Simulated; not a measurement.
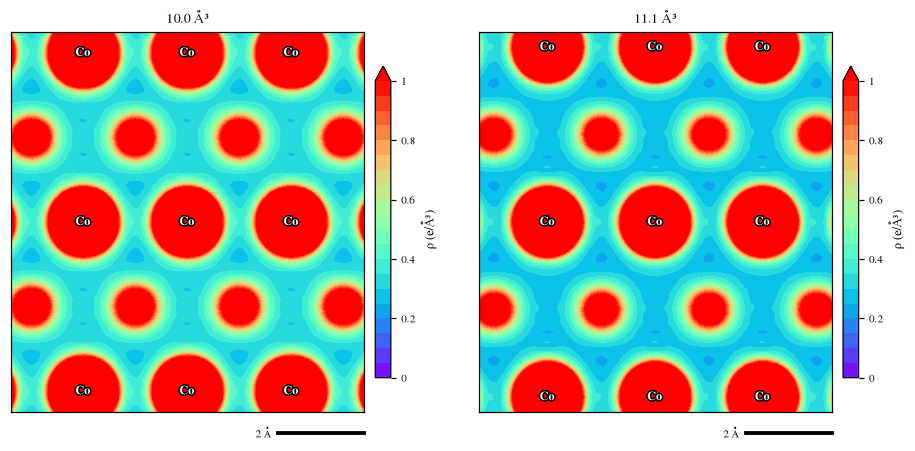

Co. The valence electron density of cells scaled evenly to different volumes (given per atom above each panel), on the (100) plane of each (indices in the axes of the cell below), at one length scale and on one colour scale.

A structure from a database of computed crystals, not necessarily the ambient phase; spin-polarised.

All numbers below come from Kohn-Sham DFT of a periodic cell, BLYP with D4, built-in PAW.

The density is the valence pseudo-density of a PAW calculation; it isn't the true density close to the nuclei.

The largest cell:

```xyz
2
Lattice="2.5045 0.0000 0.0000 -1.2523 2.1690 0.0000 0.0000 0.0000 4.0741" Properties=species:S:1:pos:R:3 pbc="T T T"
Co    1.2523    0.7230    3.0555
Co    0.0000    1.4460    1.0185
```

| volume (Å³/atom) | Co–Co contact in the plane (Å) | ρ at its midpoint (e/Å³) | pressure (GPa) | largest moment (μB) | 
| --- | --- | --- | --- | --- |
| 10.00 | 2.422 | 0.394 | 17.4 | 1.56 | 
| 10.43 | 2.455 | ? | ? | ? | 
| 11.07 | 2.505 | 0.346 | −6.4 | 1.68 | 

**Estimate the missing row, and compare with the calculation.**

Over the known rows ln ρ falls by 1.57 per Å of Co–Co distance (the line through the two), which gives 0.374 e/Å³ at 2.455 Å; the calculation gives 0.372 e/Å³. For the pressure, a straight line in volume between the neighbouring rows gives 7.8 GPa; the calculation gives 6.0, lower because pressure rises ever faster on compression. For the largest moment, a straight line in volume between the neighbouring rows gives 1.61 μB; the calculation gives 1.60.

Timing: 3 timed runs behind this (BLYP+D4 single point; inputs of 2 atoms) took 4.2 to 4.3 s of wall time each, on 2 threads of Arm Neoverse V1. Launch command: `dft run input.yaml --threads 2 --pin off --max-ram 5120MiB --backend cpu --events-out ev --progress --plain --runs-dir out`. The hosts were shared with other jobs. The program was a development build.
